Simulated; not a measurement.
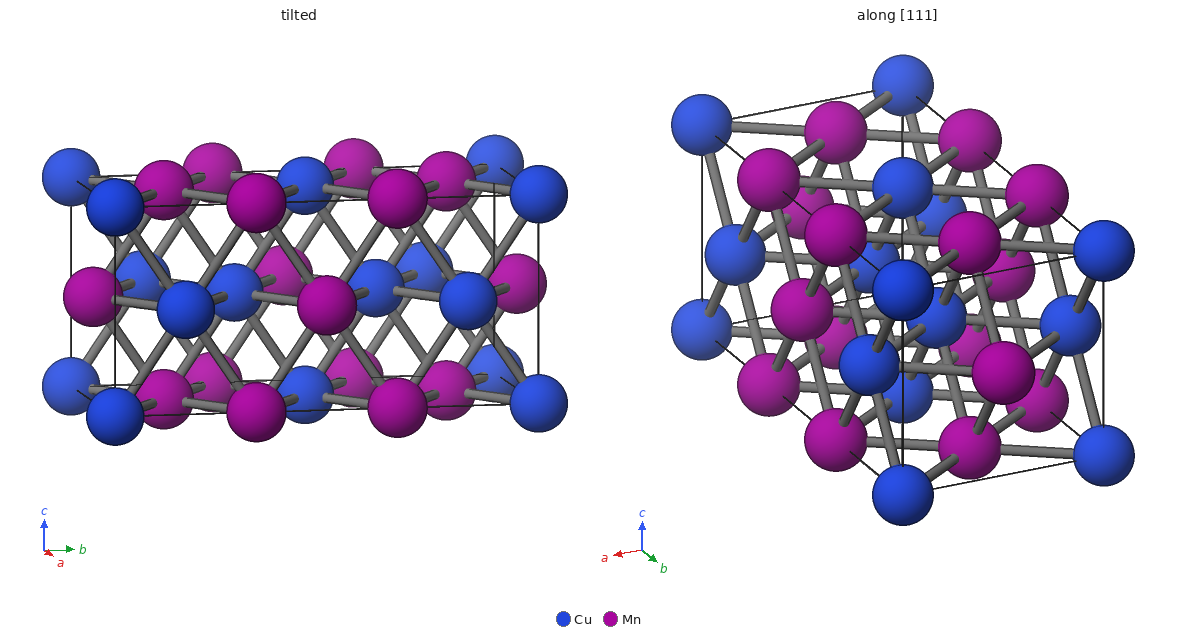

The structure above is drawn in ball-and-stick style and viewed slightly off an axis and along [111]. The lines enclose the conventional unit cell; boundary atoms appear with their images.

What does the picture show?

- Its composition is MnCu.
- Its lattice is base-centred orthorhombic, its space group Cmmm (No. 65).
- With Z = 6, the cell contains 6 Mn, 6 Cu.
- Within bonding distance, the neighbour counts come to Mn 8 and Cu 8. Not all metal-metal contacts are counted.

The model was built from a structure listed in the Materials Project, with elements exchanged, so it need not be a known form of the compound. Earlier steps of the study may have refined or changed the cell and positions. It was set up as input for a calculation with the program.

Timing: the PBE cell relaxation behind this (6 atoms in its input) was stopped at its time limit after 2.5 min of wall time on one thread of Intel Xeon Platinum 8488C (Sapphire Rapids), with a peak memory of 1.7 GiB. The host was shared, and the program was a development build.
